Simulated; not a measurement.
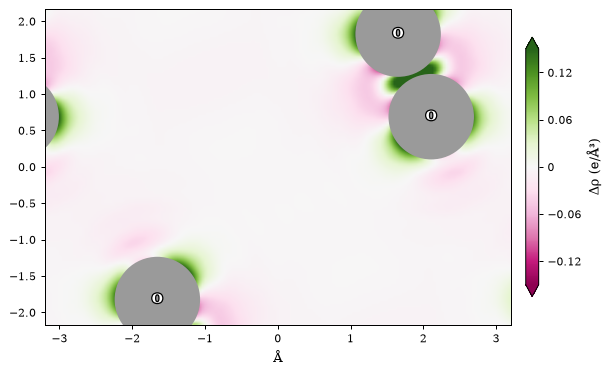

The picture shows: O. Bonding charge density, ρ(crystal) − Σ ρ(neutral atoms): a map on the (010) plane of the conventional cell, with grey discs over the atomic cores. Cores are masked to 0.6 Å (O).

Space group C2/m; not relaxed (largest force 0.4 eV/Å); spin-polarised. Net moment 2.0 μB in the 2-atom cell of the calculation; not all magnetic orders were tried. The cell comes from a database of computed structures, not from a measurement.

Theory: DFT PBE, scalar-relativistic, plane waves, PAW.

The plotted fields are those of the smooth pseudo-waves, so they aren't physical inside the PAW spheres.

Input file:

```
crystal:
  lattice:
    - [-2.8514028533, -1.66241594, 0.0]
    - [2.8514028533, -1.66241594, 0.0]
    - [0.4569114499, 1.66241594, 3.6470501824]
  atoms:
    - { symbol: O, position: [0.13012019, 0.02545383, 0.15557402], spin: 1.0 }
    - { symbol: O, position: [0.86987981, 0.97454617, 0.84442598], spin: 1.0 }
magnetization:
  spin_polarized: true
basis:
  ecutwfc: 420
  fft_grid_basis: typed
kpoints:
  mp_grid: { grid: [12, 12, 12] }
hamiltonian:
  xc: pbe
scf:
  occupations: { method: gaussian, width: 0.05 }
output:
  forces: true
  stress: true
  eigenvalues: true
  bader: true
  write_density: true
  volumetric_format: npy
  populations: true
  elf: true
```

Command:

```sh
dft run input.yaml --threads 2 --pin off --max-ram 4096MiB --backend cpu --events-out ev --progress --plain --runs-dir out
```

The picture shows the conventional cell (a = 5.70 Å, b = 3.32 Å, c = 4.36 Å, α = 90.00°, β = 123.29°, γ = 90.00°).

**Where does charge go when the atoms form this crystal?**

O–O (1.22 Å): Δρ is +0.33 e/Å³ at the midpoint (inside or at the edge of a masked core, so read it with care). Over the whole cell, outside the masked cores, the largest gain lies in the shortest O–O contact, between the masked cores, and the largest loss lies at the edge of the masked core of O. The rearranged charge, half the integral of |Δρ|, is about 0.15 e an atom.

**Metal or insulator at this level?**

It is gapped, with a Kohn–Sham gap of 1.3 eV on the k-point mesh.

Timing: the run behind this (2 atoms in its input) took 58 s of wall time on 2 threads of Intel Xeon at 2.5 GHz (Skylake/Cascade Lake), with a peak memory of 0.57 GiB. The host was shared with other jobs. The program was a development build.
